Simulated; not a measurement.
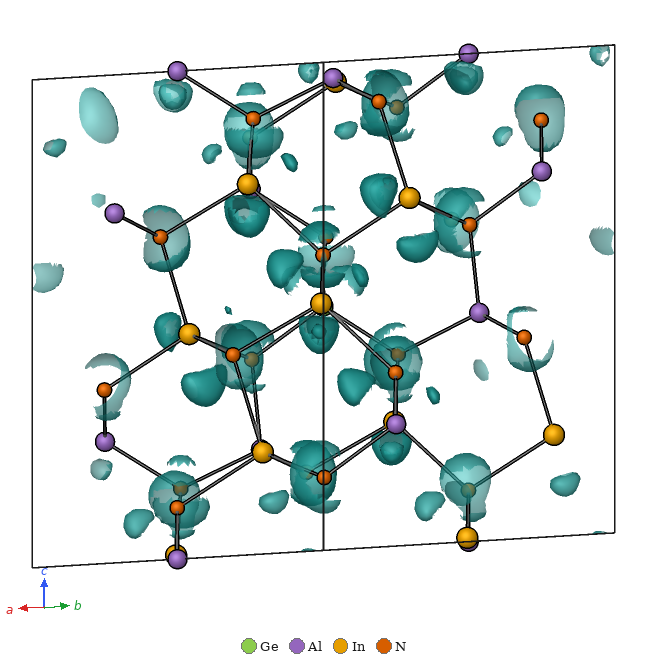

Figure 1: Ge on an aluminium site in AlIn2N3 (48-site supercell, charge +1 at the neutral defect's positions). Change of density from the neutral defect, for each electron removed, positive where density is lost: teal surfaces at +0.003, none at −0.003 1/Å³, in the supercell (defect at the centre) seen along [110] (the regions close to the nuclei are left out). Cores are masked to 0.8 Å (Ge), 0.8 Å (Al), 0.9 Å (In) and 0.6 Å (N).

Host space group Cmc2_1; k mesh 2×2×2, Gaussian smearing of 0.05 eV; spin-polarised; the charge is compensated by a uniform background, with no correction for the cell's size. The host cell comes from a database of computed structures, not from a measurement. Periodic copies of the defect are only 8.1 Å apart, so its states may overlap. The defect started at one place with small seeded moments; other sites and spin states weren't tried.

Method: DFT PBE, scalar-relativistic, plane waves, PAW.

Core electrons are frozen (PAW), so the fields are smoothed inside the atomic spheres.

**Does the defect hold the charge?**

The map is the change of the whole density, so it holds the host's screening as well as the carrier: under 10 % of it stands above the even share that like atoms far from the site hold, and about 10 % lies on the five atoms within 2.0 Å of the site, out of 48.
- Shares are sums over atomic cells sized by the Bader volumes.
- Neither charge state keeps a moment in this calculation; in the one with an odd electron count both spins share partly filled bands, which isn't shown to be the ground state.
- The neutral cell has no gap at its Fermi level: its highest electrons sit in a partly filled band, so moments needn't be whole; PBE's narrow gaps, its spreading of carriers and the small cell can add to this.

Time and hardware: 4 timed runs behind this (inputs of 48 atoms) needed 16 s to 4.5 min of wall time each, on 4 threads of AMD EPYC 7R43 (Zen 3). Launch command: `dft run input.yaml --threads 4 --pin off --max-ram 10240MiB --backend cpu --events-out ev --progress --plain --runs-dir out`. The machines were shared with other jobs. The program was a development build.
